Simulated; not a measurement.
# CrAgS2: which order of the moments lies lowest

Aim: on the measured cell of CrAgS2, held fixed, start PBE from several patterns of moments and compare where they end.

The COD entry's cell or inner coordinates are ideal or old and differ from later refinements, so a difference from it is no clean test against experiment.

Method: DFT, PBE, plane waves, PAW.

## 1. The system as given

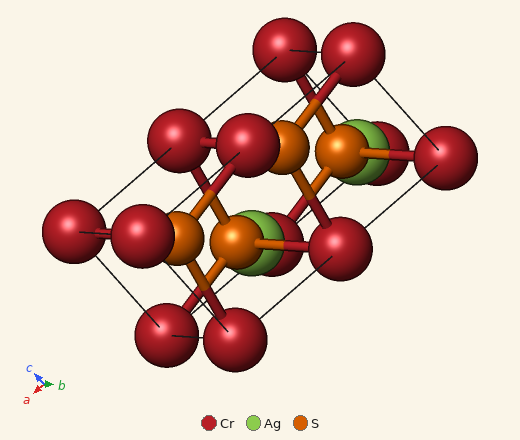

The starting structure, seen slightly off an axis (chromium red, silver green, sulfur orange). Atoms on the faces are drawn again on the opposite ones.

Coordinates:

```
CELL_PARAMETERS angstrom
3.49740 2.01922 13.65400
-1.74870 1.00961 6.82700
0.00000 -2.01922 6.82700
ATOMIC_POSITIONS crystal
Cr 0.00000 0.00000 0.00000
Ag 0.07800 0.15600 0.15600
S 0.13565 0.27130 0.27130
S 0.36705 0.73410 0.73410
Cr 0.50000 0.00000 0.00000
Ag 0.57800 0.15600 0.15600
S 0.63565 0.27130 0.27130
S 0.86705 0.73410 0.73410
```

## 2. Start: parallel

input.yaml

```yaml
crystal:
  lattice:
    - [3.4974, 2.01922483, 13.654]
    - [-1.7487, 1.00961242, 6.827]
    - [0.0, -2.01922483, 6.827]
  atoms:
    - { symbol: Cr, position: [0.0, 0.0, 0.0], spin: 3.0 }
    - { symbol: Ag, position: [0.078, 0.156, 0.156] }
    - { symbol: S, position: [0.13565, 0.2713, 0.2713] }
    - { symbol: S, position: [0.36705, 0.7341, 0.7341] }
    - { symbol: Cr, position: [0.5, 0.0, 0.0], spin: 3.0 }
    - { symbol: Ag, position: [0.578, 0.156, 0.156] }
    - { symbol: S, position: [0.63565, 0.2713, 0.2713] }
    - { symbol: S, position: [0.86705, 0.7341, 0.7341] }
  symmetry: { tolerance: 0.0003 }
hamiltonian:
  xc: pbe
  pseudopotentials: { kind: paw }
basis:
  ecutwfc: 420
magnetization:
  spin_polarized: true
scf:
  occupations: { method: fermi_dirac, width: 0.05 }
kpoints:
  mp_grid: { grid: [4, 7, 7], shift: [0, 0, 0] }
output:
  forces: true
  stress: true
  eigenvalues: true
```

On the command line:

```console
$ dft run input.yaml --threads 2 --pin off --max-ram 5120MiB --backend cpu --events-out ev --progress --plain --runs-dir out
```

Output:

```text
basis.fft_grid_basis auto: the FFT boxes are laid along the combinations [[1, -1, -1], [0, 1, -1], [0, 0, 1]] of the cell's own vectors, 6.058, 3.497 and 7.119 Å long. The dense box has 45×24×48 points. Along the cell's own vectors, as sized, it would have 96×48×48, 4.27 times as many. Of the 4 symmetry operations that the crystal satisfies within crystal.symmetry.tolerance (time reversal apart; of a slab, those that keep its plane) the dense box along the cell's own vectors carries 4, and the one as laid loses 3 of those. basis.fft_grid_basis: typed keeps the cell's own vectors: state it where this run's energies or levels are differenced outside the engine with another run's, or held beside a run that keeps those vectors.
Engine: dft, x86_64-unknown-linux-gnu
Pseudopotentials: kind: paw
Pseudopotential: Cr, paw, valence charge 14, recommended cutoff 420 eV (normal), Cr.paw
Pseudopotential: Ag, paw, valence charge 19, recommended cutoff 420 eV (normal), Ag.paw
Pseudopotential: S, paw, valence charge 6, recommended cutoff 420 eV (normal), S.paw
Functional definition: PBE
  parameter kappa = 0.804
  parameter beta = 0.06672455060314922
  exchange = pbe_x(kappa = kappa, mu = beta*pi^2/3)
  correlation = pbe_c(beta = beta)
Crystal: 8 atoms, lattice volume = 144.638 Å³
Basis set: ecut = 420 eV, 2823 PW (Γ), FFT grids on a1−a2−a3, a2−a3, a3, exchange–correlation on 90×48×96 points (8 copies of the dense FFT grid, shifted against one another)
Bands: 58, of which v1, the nominal top of the filled ones, is band 45 counted from 1 (44 counted from 0)
Symmetry: 4 space group operations
Space group: R3m (ITA 160), of the structure as read, at distance tolerance 1.6e-3 Å
Magnetic group: BNS 160.65 (UNI 1295), of the structure as read, at distance tolerance 1.6e-3 Å
k-points: 60 of 196 (time reversal used)
Non-local potential: Cr, projectors of the file, l = 0: 3, l = 1: 2, l = 2: 3, l = 3: 1
Non-local potential: Ag, projectors of the file, l = 0: 3, l = 1: 2, l = 2: 2, l = 3: 1
Non-local potential: S, projectors of the file, l = 0: 2, l = 1: 2, l = 2: 2
PAW form: soft (Blöchl's): semilocal exchange-correlation on the pseudo side does not see the compensation charge
PAW one-centre angular grid: Cr, 590 points (default); XC on 64 Gauss nodes
PAW one-centre angular grid: Ag, 590 points (default); XC on 64 Gauss nodes
PAW one-centre angular grid: S, 110 points (default); XC on 64 Gauss nodes
Initial density: superposition of atomic densities (chi_scale 0.1, normalization cell, long waves kept (reshape's long-wave potential 0.20 eV rms))
Starting moments: Σ|m| = 6 μB on 2 of 8 sites
Initial wavefunctions: pseudopotential atomic-orbital guess
Functional: x = pbe(κ = 0.804, μ = 0.2195149727645171), c = pbe(β = 0.06672455060314922)
SCF iter   1: F=—  HF=-25551.752529 eV  |F-HF|=—  |Δ(HF+E_count)|=         —  Δρ=4.09e-2 (↑4.09e-2 ↓3.33e-2)  dr2=1.94e1  dr2_m=5.36e-1  M=5.991 μB ∫|m|=6.422 μB  β_m=0.30  ethr=3.10e-3  ⟨swp⟩=6.6  Hψ=26507  notcnv=0  defer=18
Mixer restart at iter 1: flushing history
preconditioner: auto → Resta (q_TF=auto, 2.521 Å⁻¹)  ε∞=10.5  [insulator: Δε(μ)=0.239 eV  Ē_g=7.645 eV  σ=0.050 eV  W_gap=0.78  n_scr=40 (ndim 8)  ℏωp=23.5 eV  f_vac=0.000  D(μ)=0.18/eV (n_scr^D=0)  ε∞_Penn≈10.5]
spin=Collinear: Resta preconditioning applied to the charge; magnetization (m = ρ↑ − ρ↓) channel mixes plain (no charge-response kernel on spin).
SCF iter   2: F=—  HF=-25549.715352 eV  |F-HF|=—  |Δ(HF+E_count)|=    2.04e0  Δρ=2.11e-2 (↑2.11e-2 ↓2.01e-2)  dr2=5.29e0  dr2_m=2.58e-1  M=6.000 μB ∫|m|=6.425 μB  β_m=0.42  ethr=3.10e-3  ⟨swp⟩=2.9  Hψ=11128  notcnv=0  defer=368
SCF iter   3: F=—  HF=-25548.836046 eV  |F-HF|=—  |Δ(HF+E_count)|=   8.79e-1  Δρ=1.07e-2 (↑1.07e-2 ↓9.80e-3)  dr2=1.14e0  dr2_m=7.03e-2  M=6.000 μB ∫|m|=6.488 μB  β_m=0.52  ethr=3.10e-3  ⟨swp⟩=2.5  Hψ=9799  notcnv=0  defer=471
SCF iter   4: F=—  HF=-25548.659240 eV  |F-HF|=—  |Δ(HF+E_count)|=   1.77e-1  Δρ=2.74e-3 (↑2.74e-3 ↓2.46e-3)  dr2=5.00e-2  dr2_m=2.42e-4  M=6.000 μB ∫|m|=6.509 μB  β_m=0.60  ethr=1.27e-3  ⟨swp⟩=2.8  Hψ=10268  notcnv=0  defer=477
SCF iter   5: F=—  HF=-25548.659749 eV  |F-HF|=—  |Δ(HF+E_count)|=         —  Δρ=1.39e-3 (↑1.28e-3 ↓1.39e-3)  dr2=1.37e-2  dr2_m=1.50e-4  M=6.000 μB ∫|m|=6.517 μB  β_m=0.60  ethr=5.56e-5  ⟨swp⟩=2.8  Hψ=12297  notcnv=0  defer=508
Mixer restart at iter 5: flushing history
SCF iter   6: F=—  HF=-25548.661780 eV  |F-HF|=—  |Δ(HF+E_count)|=   2.03e-3  Δρ=7.47e-4 (↑7.47e-4 ↓6.73e-4)  dr2=3.58e-3  dr2_m=7.71e-5  M=6.000 μB ∫|m|=6.517 μB  β_m=0.80  ethr=1.53e-5  ⟨swp⟩=2.5  Hψ=9788  notcnv=0  defer=508
SCF iter   7: F=—  HF=-25548.664082 eV  |F-HF|=—  |Δ(HF+E_count)|=   2.30e-3  Δρ=3.47e-4 (↑3.47e-4 ↓3.24e-4)  dr2=8.80e-4  dr2_m=9.83e-6  M=6.000 μB ∫|m|=6.514 μB  β_m=0.81  ethr=3.97e-6  ⟨swp⟩=2.4  Hψ=11377  notcnv=0  defer=508
SCF iter   8: F=—  HF=-25548.664323 eV  |F-HF|=—  |Δ(HF+E_count)|=   2.41e-4  Δρ=2.12e-4 (↑2.12e-4 ↓1.68e-4)  dr2=3.85e-4  dr2_m=1.30e-6  M=6.000 μB ∫|m|=6.515 μB  β_m=0.87  ethr=9.78e-7  ⟨swp⟩=2.1  Hψ=10335  notcnv=0  defer=508
SCF iter   9: F=—  HF=-25548.664359 eV  |F-HF|=—  |Δ(HF+E_count)|=   3.56e-5  Δρ=2.39e-4 (↑2.39e-4 ↓1.05e-4)  dr2=1.37e-4  dr2_m=8.21e-6  M=6.000 μB ∫|m|=6.512 μB  β_m=0.68  ethr=4.28e-7  ⟨swp⟩=2.0  Hψ=10958  notcnv=0  defer=508
SCF iter  10: F=—  HF=-25548.664347 eV  |F-HF|=—  |Δ(HF+E_count)|=   1.15e-5  Δρ=1.06e-4 (↑1.06e-4 ↓5.06e-5)  dr2=3.65e-5  dr2_m=1.17e-6  M=6.000 μB ∫|m|=6.513 μB  β_m=0.84  ethr=1.53e-7  ⟨swp⟩=2.2  Hψ=10189  notcnv=0  defer=508
SCF iter  11: F=—  HF=-25548.664255 eV  |F-HF|=—  |Δ(HF+E_count)|=   9.28e-5  Δρ=1.47e-5 (↑1.47e-5 ↓1.22e-5)  dr2=1.22e-6  dr2_m=4.91e-9  M=6.000 μB ∫|m|=6.513 μB  β_m=0.92  ethr=4.06e-8  ⟨swp⟩=2.6  Hψ=11261  notcnv=0  defer=508
SCF iter  12: F=—  HF=-25548.664255 eV  |F-HF|=—  |Δ(HF+E_count)|=   5.40e-7  Δρ=1.84e-6 (↑1.84e-6 ↓1.60e-6)  dr2=2.36e-8  dr2_m=4.89e-10  M=6.000 μB ∫|m|=6.513 μB  β_m=0.96  ethr=1.35e-9  ⟨swp⟩=2.0  Hψ=10399  notcnv=0  defer=508
SCF iter  13: F=-25548.664255 eV  HF=-25548.664255 eV  |F-HF|=2.80e-10  |Δ(HF+E_count)|=   2.16e-8  Δρ=6.67e-7 (↑6.10e-7 ↓6.67e-7)  dr2=3.33e-9  dr2_m=1.28e-11  M=6.000 μB ∫|m|=6.513 μB  ethr=2.62e-11  ⟨swp⟩=10.0  Hψ=28148  notcnv=0
SCF 1 converged in 13 iterations: F = -25548.664255 eV  dr2 = 3.33e-9
SCF converged after 13 iterations
Magnetization: 5.9999 μB (48.0000 up, 42.0000 down)
Absolute magnetization: 6.5187 μB (∫|ρ↑−ρ↓|, with the PAW one-centre terms)
Spin contamination: 0.1174 ħ² per cell (⟨S²⟩ above its minimum at these occupations)
Per-site moments (μB) at R_I (Å): [(2.6626703185200635, 0.984091447824631), (0.007725035302844285, 0.97410196125), (-0.056099999245027024, 0.97410196125), (-0.018889043310549615, 1.0091264235649797), (2.662670318520063, 0.984091447824631), (0.007725035302844409, 0.97410196125), (-0.056099999245027114, 0.97410196125), (-0.018889043310549938, 1.0091264235649793)]
Free energy (F): -25548.664255 eV
Harris-Foulkes:  -25548.664255 eV  (|F-HF|=2.80e-10)
Internal energy: -25548.664212 eV  (E = F + TS)
E sigma→0 (E₀):  -25548.664233 eV
Entropy (-TS):   -0.000044 eV (-0.005 meV/atom)
Fermi energy:    10.643258 eV
--- Per-component energies (eV) ---
  E_band       = -1157.722217
  E_kinetic    = 2167.277486
  E_local      = -10048.787481  (includes V_loc(G=0)·N_el)
  E_nonlocal   = 440.087581
  E_hartree    = 4393.147173
  E_xc         = -1034.894924
  E_vxc        = -1172.255092  (∫ρ·V_xc dr)
  E_paw        = -12602.219313  (= ΣΔE_a)
  E_vpaw       = -1330.337106  (= ΣTr[D̂ρ^β])
  E_aug_tail   = 0.001386  (compensation charges beyond the density's cutoff)
  E_ewald      = -8863.276119
  E_smearing   = -0.000044  (= −TS)
  E_closure    = 0.000000  (closes the sum)
  Σ components = -25548.664255   (vs F -25548.664255, Δ=0.00e0)
--- Forces (eV/Å), atoms counted from 1 ---
  atom   1  Cr     0.00005530     0.00003193     0.07830614
  atom   2  Ag     0.00001437     0.00000830    -0.38848320
  atom   3  S     -0.00045233    -0.00026115     0.54259732
  atom   4  S      0.00038226     0.00022070    -0.23241322
  atom   5  Cr     0.00005530     0.00003193     0.07830614
  atom   6  Ag     0.00001437     0.00000830    -0.38848320
  atom   7  S     -0.00045233    -0.00026115     0.54259732
  atom   8  S      0.00038226     0.00022070    -0.23241322
  max |Σ_I F_I| component: 1.41e-5 eV/Å
--- Stress (GPa, compression-positive) ---
        1.122371      -0.009629       0.002452
       -0.009629       1.133489       0.001416
        0.002452       0.001416       1.097188
  P = ⅓ Tr σ = 1.1177 GPa (11.177 kbar)
--- Band table (eV; the first three rows and the last of 120) ---
  k-point 0 ↑: bands = ["-81.0068", "-81.0063", "-62.3840", "-62.3822", "-44.5710", "-44.5698", "-44.4876", "-44.4797", "-44.4769", "-44.4769", "-33.7531", "-33.7504", "-33.7486", "-33.7288", "-33.7225", "-33.7220", "-3.8661", "-2.4486", "-2.3018", "-2.2414", "3.8705", "4.1182", "5.0324", "5.2299", "5.5645", "6.0087", "6.0388", "6.2098", "6.2099", "6.5357", "6.5358", "6.6601", "6.9241", "6.9241", "6.9714", "7.1725", "7.5210", "8.3442", "8.7748", "8.8980", "8.9619", "8.9625", "9.0110", "9.1036", "9.4810", "9.6944", "10.0932", "10.0935", "11.8300", "12.1600", "12.3044", "12.5214", "12.5216", "14.2565", "15.4164", "15.8989", "16.0193", "16.5801"]
  k-point 1 ↑: bands = ["-81.0067", "-81.0063", "-62.3837", "-62.3822", "-44.5708", "-44.5698", "-44.4865", "-44.4808", "-44.4789", "-44.4775", "-33.7523", "-33.7491", "-33.7472", "-33.7315", "-33.7273", "-33.7236", "-3.6547", "-2.3991", "-2.3775", "-2.1510", "4.1104", "4.3811", "5.0438", "5.2421", "5.6191", "5.8975", "6.0449", "6.0910", "6.2087", "6.2533", "6.5086", "6.5639", "6.6950", "6.8100", "7.0340", "7.2296", "7.5089", "8.0318", "8.3395", "8.5847", "8.6753", "8.9770", "9.2349", "9.4262", "9.5575", "9.7433", "9.9381", "10.2348", "11.5202", "11.7309", "11.9636", "12.3496", "13.1073", "14.4945", "15.5988", "16.7055", "16.8146", "17.3689"]
  k-point 2 ↑: bands = ["-81.0065", "-81.0063", "-62.3829", "-62.3822", "-44.5703", "-44.5698", "-44.4858", "-44.4834", "-44.4816", "-44.4787", "-33.7505", "-33.7489", "-33.7451", "-33.7390", "-33.7338", "-33.7265", "-3.1015", "-2.4307", "-2.2226", "-2.1200", "4.4303", "4.6136", "5.0226", "5.2410", "5.4422", "5.4688", "5.8208", "6.1028", "6.1165", "6.1291", "6.3132", "6.6495", "6.7628", "6.7885", "7.1759", "7.2543", "7.2915", "7.4900", "7.9366", "8.4429", "8.5850", "8.8695", "9.2708", "9.4193", "9.5669", "9.8058", "9.8416", "10.0849", "11.3627", "11.5570", "12.1578", "12.1867", "14.0324", "14.0958", "15.3814", "16.1183", "16.4025", "16.7351"]
  k-point 59 ↓: bands = ["-81.0037", "-81.0037", "-59.4418", "-59.4418", "-44.5612", "-44.5612", "-44.4828", "-44.4828", "-44.4789", "-44.4789", "-30.8959", "-30.8959", "-30.8266", "-30.8266", "-30.8142", "-30.8142", "-3.0047", "-3.0047", "-2.3707", "-2.3707", "4.7467", "4.7467", "5.5017", "5.5017", "5.8793", "5.8793", "6.0811", "6.0811", "6.3467", "6.3467", "6.7517", "6.7517", "7.1669", "7.1669", "7.5144", "7.5144", "7.9571", "7.9571", "8.3326", "8.3326", "8.8662", "8.8662", "11.6684", "11.6684", "12.0446", "12.0446", "12.6816", "12.6816", "12.8744", "12.8744", "13.1571", "13.1571", "14.8109", "14.8109", "17.0489", "17.0489", "17.8583", "17.8583"]
```

It took 37 s on 2 threads of Intel Xeon 6975P-C (Granite Rapids), shared host; peak memory 0.95 GiB.

(Part 1 of 2 ends here.)
